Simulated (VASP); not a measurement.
This input was run:

POSCAR:
```
AlP
1.0
    0.0000000000      2.7255000000      2.7255000000
    2.7255000000      0.0000000000      2.7255000000
    2.7255000000      2.7255000000      0.0000000000
P Al
1 1
Direct
    0.7500000000      0.7500000000      0.7500000000
    0.0000000000      0.0000000000      0.0000000000
```

INCAR.step1:
```
PREC = Accurate
ENCUT = 520
EDIFF = 1E-5
ISMEAR = 0
SIGMA = 0.02
LREAL = False
LASPH = True
NELM = 80
ALGO = Normal
ISIF = 2
LWAVE = True
LCHARG = False
NBANDS = 11
GGA = PE
KPAR = 4
```

INCAR.step2:
```
PREC = Accurate
ENCUT = 520
EDIFF = 1E-7
ISMEAR = 0
SIGMA = 0.02
LREAL = False
LASPH = True
NELM = 80
ALGO = Normal
ISIF = 2
LWAVE = False
LCHARG = False
GGA = PE
LHFCALC = True
HFSCREEN = 0.3
PRECFOCK = Fast
NBANDS = 11
ISTART = 1
KPAR = 4
```

KPOINTS:
```
Automatic mesh
0
Gamma
  6 6 6
```

KPOINTS_OPT:
```
path GXWKGLUWLK,UX
10
line-mode
reciprocal
 0.0000000000  0.0000000000  0.0000000000  G
 0.5000000000  0.0000000000  0.5000000000  X

 0.5000000000  0.0000000000  0.5000000000  X
 0.5000000000  0.2500000000  0.7500000000  W

 0.5000000000  0.2500000000  0.7500000000  W
 0.3750000000  0.3750000000  0.7500000000  K

 0.3750000000  0.3750000000  0.7500000000  K
 0.0000000000  0.0000000000  0.0000000000  G

 0.0000000000  0.0000000000  0.0000000000  G
 0.5000000000  0.5000000000  0.5000000000  L

 0.5000000000  0.5000000000  0.5000000000  L
 0.6250000000  0.2500000000  0.6250000000  U

 0.6250000000  0.2500000000  0.6250000000  U
 0.5000000000  0.2500000000  0.7500000000  W

 0.5000000000  0.2500000000  0.7500000000  W
 0.5000000000  0.5000000000  0.5000000000  L

 0.5000000000  0.5000000000  0.5000000000  L
 0.3750000000  0.3750000000  0.7500000000  K

 0.6250000000  0.2500000000  0.6250000000  U
 0.5000000000  0.0000000000  0.5000000000  X
```

System: zincblende AlP, space group F-43m, 2 atoms in the primitive cell.

VASP; HSE03, VASP PAW PBE potentials, release 64 (P, Al), no spin polarisation, no spin-orbit coupling, 6×6×6 k mesh, 520 eV cutoff, Gaussian smearing of 0.02 eV.

Predict the main features of the band structure. The path is Γ–X–W–K–Γ–L–U–W–L–K|U–X.

The material is gapped. The gap along this path is 2.09 eV and indirect, from the valence-band top at Γ to the conduction-band bottom at X; the smallest direct gap is 4.08 eV, at Γ. Three bands meet at the valence-band top at Γ: it is triply degenerate (spin aside). The top valence band spans 3.0 eV and the lowest conduction band 3.0 eV. The direct gaps are 4.89 eV at K, 4.08 eV at Γ and 7.99 eV at W.

The PAW data sets were made with another functional. The k mesh is thin for exact exchange.

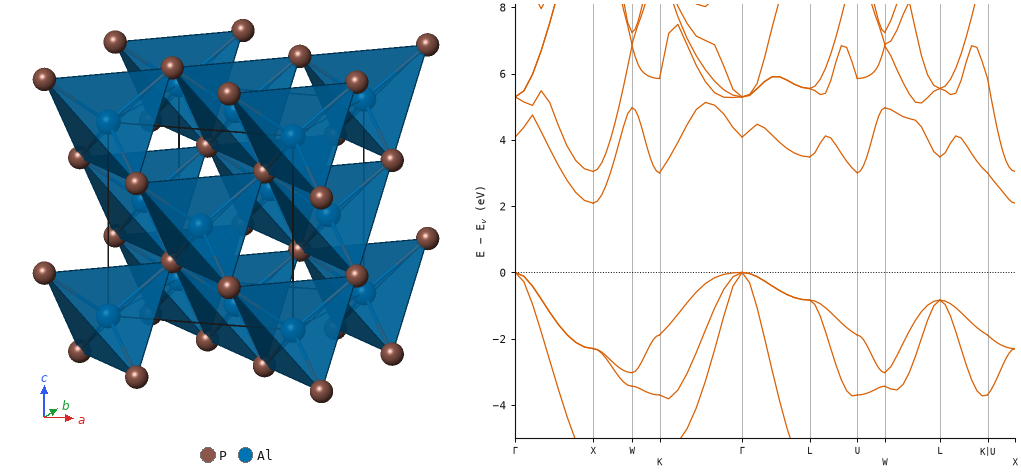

Band structure, beside the structure. Energies are counted from the top of the valence band.

Run time: the HSE03 band structure behind this (2 atoms in its input) took 3.6 min (wall time) on 4 MPI ranks of Intel Xeon Platinum 8488C (Sapphire Rapids). Command: `mpirun -np 4 vasp_std > vasp.out`. The host was shared with other jobs.
